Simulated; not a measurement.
# NaTiS2: from the listed structure to its properties, part 2 of 3

The task, for NaTiS2: find the equilibrium cell and see whether it has a gap, which orbitals make up the states near it and how charge is shared.

DFT PBE, scalar-relativistic, plane waves, PAW. Earlier steps stand in the parts before.

**4. Relaxing cell and atoms**

File input.yaml:

```yaml
crystal:
  lattice:
    - [1.7768587646, 1.025869886, 6.7099983311]
    - [-1.7768587646, 1.025869886, 6.7099983311]
    - [0.0, -2.0517397721, 6.7099983311]
  atoms:
    - { symbol: Na, position: [0.5, 0.5, 0.5] }
    - { symbol: Ti, position: [0.0, 0.0, 0.0], spin: 0.5 }
    - { symbol: S, position: [0.2628988005, 0.2628988005, 0.2628988005] }
    - { symbol: S, position: [0.7371011995, 0.7371011995, 0.7371011995] }
basis:
  ecutwfc: 420
kpoints:
  mp_grid: { grid: [15, 15, 15] }
hamiltonian:
  xc: pbe
scf:
  occupations: { method: gaussian, width: 0.1 }
output:
  forces: true
  stress: true
  eigenvalues: true
  populations: true
  write_density: true
  write_potential: true
  elf: true
  volumetric_format: npy
magnetization:
  spin_polarized: true
relax:
  adjacent_minimum: "off"
  f_tol: 0.005
  max_steps: 80
  cell: { stress_tol: 0.05 }
```

Started as:

```
dft run input.yaml --threads 1 --pin off --max-ram 2560MiB --backend cpu --events-out ev --progress --plain --runs-dir out
```

The log of the run:

```text
Warning: RAYON_NUM_THREADS=1 ignored (pool sized by the plan → 1); use --threads N
basis.fft_grid_basis auto: the FFT boxes are laid along the combinations [[1, -1, 0], [0, 1, 0], [0, -1, 1]] of the cell's own vectors, 3.554, 7.017 and 3.554 Å long. The dense box has 24×48×24 points. Along the cell's own vectors, as sized, it would have 48×48×48, 4.00 times as many. Of the 12 symmetry operations that the crystal satisfies within crystal.symmetry.tolerance (time reversal apart; of a slab, those that keep its plane) the dense box along the cell's own vectors carries 12, and the one as laid loses 8 of those. basis.fft_grid_basis: typed keeps the cell's own vectors: state it where this run's energies or levels are differenced outside the engine with another run's, or held beside a run that keeps those vectors. Those combinations have planes normal to reciprocal vector 3, as the cell's own vectors have. Each planar average written beside output.write_density, output.write_potential has a row for each plane of the box: 24. The volumetric files lie along those combinations, not along the cell's own vectors: a cube or XSF file states them, and fields.json those of NumPy files.
Engine: dft, x86_64-unknown-linux-gnu
Pseudopotentials: kind: paw
Pseudopotential: Na, paw, valence charge 9, recommended cutoff 420 eV (normal), Na.paw
Pseudopotential: Ti, paw, valence charge 12, recommended cutoff 420 eV (normal), Ti.paw
Pseudopotential: S, paw, valence charge 6, recommended cutoff 420 eV (normal), S.paw
Functional definition: PBE
  parameter kappa = 0.804
  parameter beta = 0.06672455060314922
  exchange = pbe_x(kappa = kappa, mu = beta*pi^2/3)
  correlation = pbe_c(beta = beta)
Crystal: 4 atoms, lattice volume = 73.387 Å³
Basis set: ecut = 420 eV, 1427 PW (Γ), FFT grids on a1−a2, a2, −a2+a3, exchange–correlation on 48×96×48 points (8 copies of the dense FFT grid, shifted against one another)
Bands: 21, of which v1, the nominal top of the filled ones, is band 17 counted from 1 (16 counted from 0)
Symmetry: 12 space group operations
Space group: R-3m (ITA 166), of the structure as read, at distance tolerance 4.2e-5 Å
Magnetic group: BNS 166.97 (UNI 1327), of the structure as read, at distance tolerance 4.2e-5 Å
k-points: 344 of 3375
Non-local potential: Na, projectors of the file, l = 0: 3, l = 1: 2, l = 2: 1
Non-local potential: Ti, projectors of the file, l = 0: 3, l = 1: 2, l = 2: 3, l = 3: 1
Non-local potential: S, projectors of the file, l = 0: 2, l = 1: 2, l = 2: 2
PAW form: soft (Blöchl's): semilocal exchange-correlation on the pseudo side does not see the compensation charge
PAW one-centre angular grid: Na, 110 points (default); XC on 64 Gauss nodes
PAW one-centre angular grid: Ti, 590 points (default); XC on 64 Gauss nodes
PAW one-centre angular grid: S, 110 points (default); XC on 64 Gauss nodes
Initial density: superposition of atomic densities (chi_scale 0.1, normalization cell, long waves kept (reshape's long-wave potential 0.20 eV rms))
Starting moments: Σ|m| = 0.5 μB on 1 of 4 sites
Initial wavefunctions: pseudopotential atomic-orbital guess
Functional: x = pbe(κ = 0.804, μ = 0.2195149727645171), c = pbe(β = 0.06672455060314922)
SCF iter   1: F=—  HF=-5796.588478 eV  |F-HF|=—  |Δ(HF+E_count)|=         —  Δρ=2.69e-2 (↑2.69e-2 ↓2.42e-2)  dr2=2.75e0  dr2_m=1.02e-2  M=0.413 μB ∫|m|=0.450 μB  β_m=0.30  ethr=3.10e-3  ⟨swp⟩=5.0  Hψ=67781  notcnv=0
Mixer restart at iter 1: flushing history
preconditioner: auto → Kerker (q_TF=auto, 2.388 Å⁻¹)  [metal: Δε(μ)=0.002 eV  Ē_g=7.773 eV  σ=0.100 eV  W_gap=0.01  n_scr=16 (ndim 8)  ℏωp=17.9 eV  f_vac=0.000  D(μ)=2.34/eV (n_scr^D=22)]
spin=Collinear: Kerker preconditioning applied to the charge; magnetization (m = ρ↑ − ρ↓) channel mixes plain (no charge-response kernel on spin).
SCF iter   2: F=—  HF=-5796.040756 eV  |F-HF|=—  |Δ(HF+E_count)|=   5.48e-1  Δρ=1.80e-2 (↑1.80e-2 ↓1.65e-2)  dr2=1.61e0  dr2_m=4.90e-3  M=0.405 μB ∫|m|=0.443 μB  β_m=0.60  ethr=3.10e-3  ⟨swp⟩=2.0  Hψ=22865  notcnv=0  defer=51
SCF iter   3: F=—  HF=-5795.550128 eV  |F-HF|=—  |Δ(HF+E_count)|=   4.91e-1  Δρ=4.67e-3 (↑4.67e-3 ↓4.59e-3)  dr2=1.60e-1  dr2_m=1.25e-4  M=0.399 μB ∫|m|=0.436 μB  β_m=0.79  ethr=3.10e-3  ⟨swp⟩=3.0  Hψ=26996  notcnv=0  defer=51
SCF iter   4: F=—  HF=-5795.667109 eV  |F-HF|=—  |Δ(HF+E_count)|=         —  Δρ=4.75e-3 (↑4.75e-3 ↓2.17e-3)  dr2=3.74e-2  dr2_m=4.06e-3  M=0.497 μB ∫|m|=0.537 μB  β_m=0.79  ethr=4.84e-4  ⟨swp⟩=2.4  Hψ=27138  notcnv=0  defer=49
Mixer restart at iter 4: flushing history
SCF iter   5: F=—  HF=-5795.684852 eV  |F-HF|=—  |Δ(HF+E_count)|=   1.77e-2  Δρ=2.95e-3 (↑2.95e-3 ↓1.62e-3)  dr2=1.44e-2  dr2_m=2.18e-3  M=0.551 μB ∫|m|=0.597 μB  β_m=0.83  ethr=1.13e-4  ⟨swp⟩=2.1  Hψ=22748  notcnv=0  defer=49
SCF iter   6: F=—  HF=-5795.683945 eV  |F-HF|=—  |Δ(HF+E_count)|=   9.07e-4  Δρ=9.83e-4 (↑9.83e-4 ↓9.65e-4)  dr2=1.28e-3  dr2_m=4.62e-4  M=0.629 μB ∫|m|=0.689 μB  β_m=0.95  ethr=4.36e-5  ⟨swp⟩=2.6  Hψ=28986  notcnv=0  defer=49
SCF iter   7: F=—  HF=-5795.684431 eV  |F-HF|=—  |Δ(HF+E_count)|=   4.86e-4  Δρ=5.76e-4 (↑3.31e-4 ↓5.76e-4)  dr2=4.87e-4  dr2_m=4.38e-5  M=0.653 μB ∫|m|=0.719 μB  β_m=0.97  ethr=3.87e-6  ⟨swp⟩=2.0  Hψ=27656  notcnv=0  defer=49
SCF iter   8: F=—  HF=-5795.685082 eV  |F-HF|=—  |Δ(HF+E_count)|=   6.51e-4  Δρ=3.01e-4 (↑1.77e-4 ↓3.01e-4)  dr2=5.79e-5  dr2_m=3.46e-5  M=0.656 μB ∫|m|=0.723 μB  β_m=0.99  ethr=1.47e-6  ⟨swp⟩=2.0  Hψ=25351  notcnv=0  defer=49
SCF iter   9: F=—  HF=-5795.685116 eV  |F-HF|=—  |Δ(HF+E_count)|=   3.42e-5  Δρ=1.52e-4 (↑1.52e-4 ↓6.08e-5)  dr2=1.35e-5  dr2_m=4.58e-6  M=0.667 μB ∫|m|=0.736 μB  β_m=0.87  ethr=1.75e-7  ⟨swp⟩=2.1  Hψ=26112  notcnv=0  defer=49
SCF iter  10: F=—  HF=-5795.685117 eV  |F-HF|=—  |Δ(HF+E_count)|=   9.68e-7  Δρ=2.28e-5 (↑2.16e-5 ↓2.28e-5)  dr2=1.30e-6  dr2_m=9.11e-8  M=0.671 μB ∫|m|=0.741 μB  β_m=0.93  ethr=4.10e-8  ⟨swp⟩=2.0  Hψ=26063  notcnv=0  defer=49
SCF iter  11: F=—  HF=-5795.685118 eV  |F-HF|=—  |Δ(HF+E_count)|=   1.09e-6  Δρ=2.39e-5 (↑2.39e-5 ↓1.93e-5)  dr2=7.03e-8  dr2_m=3.00e-7  M=0.670 μB ∫|m|=0.740 μB  β_m=0.97  ethr=3.93e-9  ⟨swp⟩=2.0  Hψ=20450  notcnv=0  defer=49
SCF iter  12: F=—  HF=-5795.685118 eV  |F-HF|=—  |Δ(HF+E_count)|=   1.40e-7  Δρ=3.23e-6 (↑3.23e-6 ↓1.98e-6)  dr2=9.58e-9  dr2_m=3.20e-9  M=0.671 μB ∫|m|=0.741 μB  β_m=0.98  ethr=2.13e-10  ⟨swp⟩=2.4  Hψ=26519  notcnv=0  defer=49
SCF iter  13: F=-5795.685118 eV  HF=-5795.685118 eV  |F-HF|=2.45e-10  |Δ(HF+E_count)|=   6.57e-9  Δρ=4.05e-7 (↑4.05e-7 ↓3.48e-7)  dr2=3.94e-10  dr2_m=2.88e-11  M=0.671 μB ∫|m|=0.741 μB  ethr=2.90e-11  ⟨swp⟩=5.4  Hψ=77731  notcnv=0
SCF 1 converged in 13 iterations: F = -5795.685118 eV  dr2 = 3.94e-10
relax step   1: F+E_penalty+E_count = -5795.68511831 eV  Δ(F+E_penalty+E_count) = +0.000e0 eV  max|allowed force component| = 1.407e-2 eV/Å  Δτ_max = 0.0000 Å  P = +0.163 GPa  Ω = 73.387 Å³  (13 SCF iters, dr2 threshold 1.00e-7 eV, accepted)
[... 18 lines left out ...]
relax step   2: F+E_penalty+E_count = -5795.68523748 eV  Δ(F+E_penalty+E_count) = -1.192e-4 eV  max|allowed force component| = 2.104e-3 eV/Å  Δτ_max = 0.0002 Å  P = +0.041 GPa  Ω = 73.535 Å³  energy of the carried Pulay correction = -7.354e-6 eV  (8 SCF iters, dr2 threshold 9.17e-8 eV, accepted)
[... 13 lines left out ...]
relax step   3: F+E_penalty+E_count = -5795.68524548 eV  Δ(F+E_penalty+E_count) = -8.001e-6 eV  max|allowed force component| = 3.967e-3 eV/Å  Δτ_max = 0.0004 Å  P = +0.007 GPa  Ω = 73.602 Å³  energy of the carried Pulay correction = -1.070e-5 eV  (8 SCF iters, dr2 threshold 7.29e-9 eV, accepted)
[... 10 lines left out ...]
relax step   4: F+E_penalty+E_count = -5795.68525651 eV  Δ(F+E_penalty+E_count) = -1.103e-5 eV  max|allowed force component| = 3.963e-3 eV/Å  Δτ_max = 0.0000 Å  P = +0.007 GPa  Ω = 73.602 Å³  stress off target by 1.81e-2 GPa  SCF on the basis re-selected at this cell (its energy is not comparable with the rows above)  (5 SCF iters)
basis re-selected at this cell: Δ(F+E_penalty+E_count) = -1.103e-5 eV, ΔP = -0.000 GPa vs the last step (what re-selecting the basis moved, of the pressure what is left beyond the Pulay correction that the steps carried, after the strain that the cell walked since its last selection, with what the two solves' SCF thresholds leave and, on support functions, any second-order correction that the steps lacked; it is no measure of the basis error at this ecutwfc). This SCF's stress stands 1.81e-2 GPa from its target on what of the cell is left free (relax.cell.stress_tol is 5.00e-2 GPa) and its largest allowed force component is 3.96e-3 eV/Å (relax.f_tol is 5.00e-3 eV/Å): within both
SCF converged after 5 iterations
Magnetization: 0.7051 μB (16.8526 up, 16.1474 down)
Absolute magnetization: 0.7791 μB (∫|ρ↑−ρ↓|, with the PAW one-centre terms)
Spin contamination: 0.0059 ħ² per cell (⟨S²⟩ above its minimum at these occupations)
Per-site moments (μB) at R_I (Å): [(0.001280790471073784, 1.1647382082513995), (0.5277043190666818, 1.0297419609870804), (-0.006924525842625424, 1.0297419609870804), (-0.006924525842625379, 1.0297419609870806)]
Free energy (F): -5795.685257 eV
Harris-Foulkes:  -5795.685257 eV  (|F-HF|=9.09e-13)
Internal energy: -5795.674768 eV  (E = F + TS)
E sigma→0 (E₀):  -5795.680012 eV
Entropy (-TS):   -0.010489 eV (-2.622 meV/atom)
Fermi energy:    8.423791 eV
--- Per-component energies (eV) ---
  E_band       = -392.776064
  E_kinetic    = 608.595136
  E_local      = -2548.705736  (includes V_loc(G=0)·N_el)
  E_nonlocal   = 179.335359
  E_hartree    = 968.632082
  E_xc         = -332.831850
  E_vxc        = -349.801603  (∫ρ·V_xc dr)
  E_paw        = -2510.822070  (= ΣΔE_a)
  E_vpaw       = -219.463573  (= ΣTr[D̂ρ^β])
  E_aug_tail   = 0.000091  (compensation charges beyond the density's cutoff)
  E_ewald      = -2159.877781
  E_smearing   = -0.010489  (= −TS)
  E_closure    = 0.000000  (closes the sum)
  Σ components = -5795.685257   (vs F -5795.685257, Δ=0.00e0)
--- Forces (eV/Å), atoms counted from 1 ---
  atom   1  Na     0.00000000    -0.00000000     0.00000000
  atom   2  Ti    -0.00000000     0.00000000     0.00000000
  atom   3  S     -0.00000000     0.00000000    -0.00396316
  atom   4  S      0.00000000    -0.00000000     0.00396316
  max |Σ_I F_I| component: 2.31e-18 eV/Å
--- Stress (GPa, compression-positive) ---
        0.001065       0.000000       0.000000
        0.000000       0.001065      -0.000000
        0.000000      -0.000000       0.018121
  P = ⅓ Tr σ = 0.0068 GPa (0.068 kbar)
--- Band table (eV; the first three rows and the last of 688) ---
  k-point 0 ↑: bands = ["-49.7252", "-44.0143", "-25.9669", "-25.9669", "-25.9287", "-15.9297", "-15.9269", "-15.9269", "-5.8618", "-4.6990", "2.3597", "4.8871", "4.8871", "6.1718", "7.0882", "7.0882", "8.1698", "8.1698", "8.4056", "10.7805", "10.7805"]
  k-point 1 ↑: bands = ["-49.7250", "-44.0142", "-25.9705", "-25.9677", "-25.9280", "-15.9292", "-15.9291", "-15.9274", "-5.8172", "-4.6868", "2.4196", "4.7308", "4.8995", "6.2561", "6.7187", "6.9289", "8.2304", "8.3187", "8.4725", "10.5982", "10.7458"]
  k-point 2 ↑: bands = ["-49.7241", "-44.0139", "-25.9806", "-25.9700", "-25.9261", "-15.9355", "-15.9288", "-15.9276", "-5.6878", "-4.6517", "2.5934", "4.3947", "4.9317", "5.9502", "6.3557", "6.6137", "8.2078", "8.5963", "8.6682", "10.2997", "10.6721"]
  k-point 343 ↓: bands = ["-49.1592", "-44.0139", "-25.4300", "-25.4271", "-25.3073", "-15.9300", "-15.9286", "-15.9268", "-5.6740", "-4.8558", "3.2913", "4.4588", "5.0293", "5.2869", "6.7011", "6.8975", "8.8650", "8.9474", "9.4573", "10.8108", "11.0085"]
--- Relaxed structure (3 steps of the walk, 3 accepted, 1 SCFs on fresh bases) ---
  F+E_penalty+E_count = -5795.68525651 eV   max|allowed force component| = 3.963e-3 eV/Å   (the final SCF, on the basis selected at the relaxed cell)
  cell:  # Å, volume = 73.6018 Å³
    - [1.780191108333145, 1.0277938155884674, 6.704473217864323]
    - [-1.780191108333145, 1.0277938155884674, 6.704473217864323]
    - [-3.843484472590114e-34, -2.0555876312268935, 6.704473217856664]
  atoms:
    - { symbol: Na, position: [0.5, 0.5, 0.5] }
    - { symbol: Ti, position: [6.732503987471506e-22, 6.732503987471652e-22, 6.732503987547814e-22] }
    - { symbol: S, position: [0.2629108511878774, 0.2629108511878774, 0.2629108511878774] }
    - { symbol: S, position: [0.7370891488121227, 0.7370891488121227, 0.7370891488121226] }
--- Löwdin populations: 4 sites ---
  site symbol       q [e]    m [muB]
     0     Na      8.3413     0.0056
     1     Ti     11.2553     0.7201
     2      S      6.6211    -0.0213
     3      S      6.6211    -0.0213
  spilling = 0.004887 (of n_electrons = 33.000000)
```

Run time: 5.7 min. Hardware: 1 thread of Intel Xeon Platinum 8259CL at 2.50GHz (Skylake/Cascade Lake), shared host; peak memory 1.1 GiB.

Relaxation path:

| step | E - E(step 1) (eV/cell) | largest force component (eV/Å) | pressure (GPa) | volume (Å³) |
| --- | --- | --- | --- | --- |
| 1 | 0.0000 | 0.0141 | 0.16 | 73.39 |
| 2 | -0.0001 | 0.0021 | 0.04 | 73.53 |
| 3 | -0.0001 | 0.0040 | 0.01 | 73.60 |
| 4 | -0.0001 | 0.0040 | 0.01 | 73.60 |

Step 1 is the start. Step 4 repeats the geometry before it on a plane-wave basis chosen anew for that cell, so its energy need not be comparable with the rows above.

Lengths and angles in the start's conventional setting:

|  | before | after | change |
| --- | --- | --- | --- |
| a (Å) | 3.554 | 3.560 | +0.2 % |
| b (Å) | 3.554 | 3.560 | +0.2 % |
| c (Å) | 20.130 | 20.113 | -0.1 % |
| volume (Å³/atom) | 18.35 | 18.40 | +0.3 % |
| shortest distance (Å) | 2.494 | 2.496 | +0.1 % |
| space group (0.01 Å) | R-3m | R-3m | same |

Forces and stress were held to the start's 12 operations: a distortion of lower symmetry was not tested.

Per atom:

| atom | moment in the atom's sphere (μB) | Löwdin electrons |
| --- | --- | --- |
| Na1 | 0.00 | 8.34 |
| Ti2 | 0.53 | 11.26 |
| S3 | -0.01 | 6.62 |
| S4 | -0.01 | 6.62 |

The Löwdin counts miss 0.16 of the 33 electrons, which the atomic orbitals do not span, so they are no charges.

Axes a, b and c in the maps are those of this run's conventional cell (a, b, c = 3.560, 3.560, 20.113 Å).

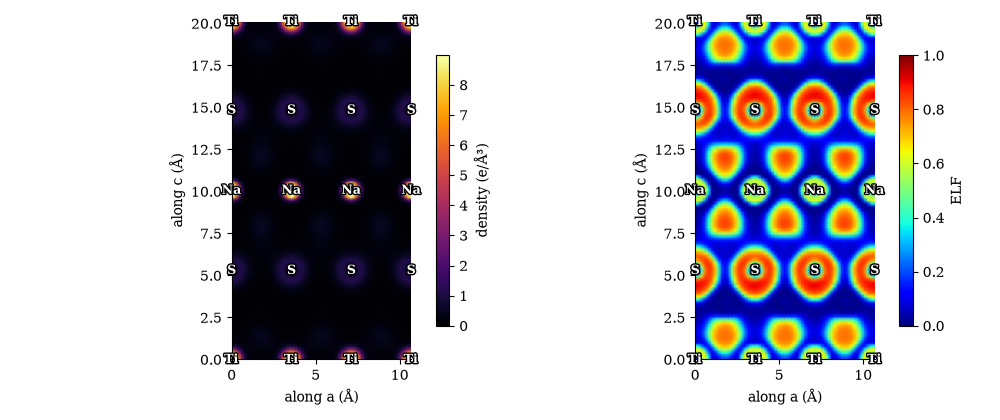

Density (left) and ELF (right) in a lattice plane of the grid's cell (edges 3.56 and 20.11 Å, at 0.000 of the third edge), which holds Na and Ti and S. Only atoms in the plane are labelled; the density scale stops at 8.98 e/Å³. Both are smooth fields of the valence electrons: close to the nuclei they are not physical.

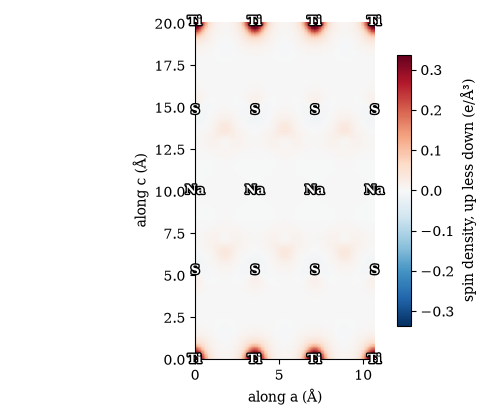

Spin density in a lattice plane of the grid's cell (edges 3.56 and 20.11 Å, at 0.000 of the third edge), which holds Na and Ti and S.

Outside the cores ELF peaks at 0.90 beside S, off the lines to its neighbours, 0.9 Å from S; 0.88 on the S–Ti line, 0.9 Å from S.

(Part 2 of 3 ends here.)
